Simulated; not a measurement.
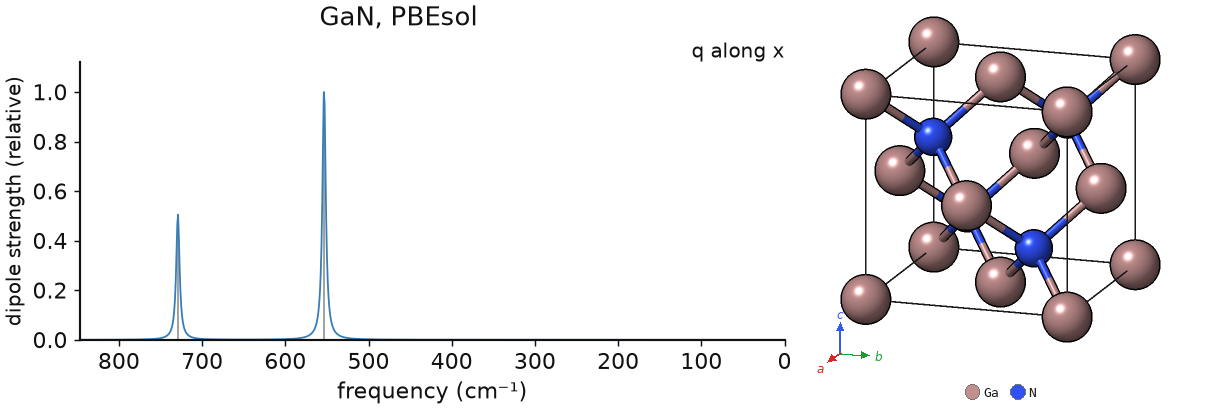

Caption: Polar optical modes, transverse and longitudinal, approaching the zone centre along x for GaN, space group F-43m (No. 216). Lines are broadened by Lorentzians of 4.8 cm⁻¹ full width; the spectrum is scaled to its strongest line. The conventional cell is drawn beside the plot.

The transverse (TO, twofold) lines lie at 553.4 and the longitudinal (LO) ones at 729.1 cm⁻¹, the same along x, y and z by the cubic symmetry.

How it was computed, with an electronic-structure code: optical phonons of an insulator on the approach to the zone centre along x, y and z with the field of polar modes, imaginary frequencies are negative; plane waves with PAW datasets. Level: PBEsol, no spin polarisation.

- wave cutoff: 420 eV
- k mesh: 10×10×10
- occupations: fixed
- pressure: 4 GPa

The given structure:
```xyz
2
Lattice="0.0000 2.2339 2.2339 2.2339 0.0000 2.2339 2.2339 2.2339 0.0000" Properties=species:S:1:pos:R:3 pbc="T T T"
Ga    0.0000    0.0000    0.0000
N     3.3508    3.3508    3.3508
```

Limits of the calculation: response not fully shown to be converged on the k mesh.

Timing: the PBEsol phonon run behind this took 54 s of wall time on one thread of AMD EPYC 7R43 (Zen 3), with a peak memory of 0.58 GiB. The command was `dft run input.yaml --threads 1 --pin off --max-ram 3072MiB --backend cpu --events-out ev --progress --plain --runs-dir out`. The host was shared, and the program was a development build.
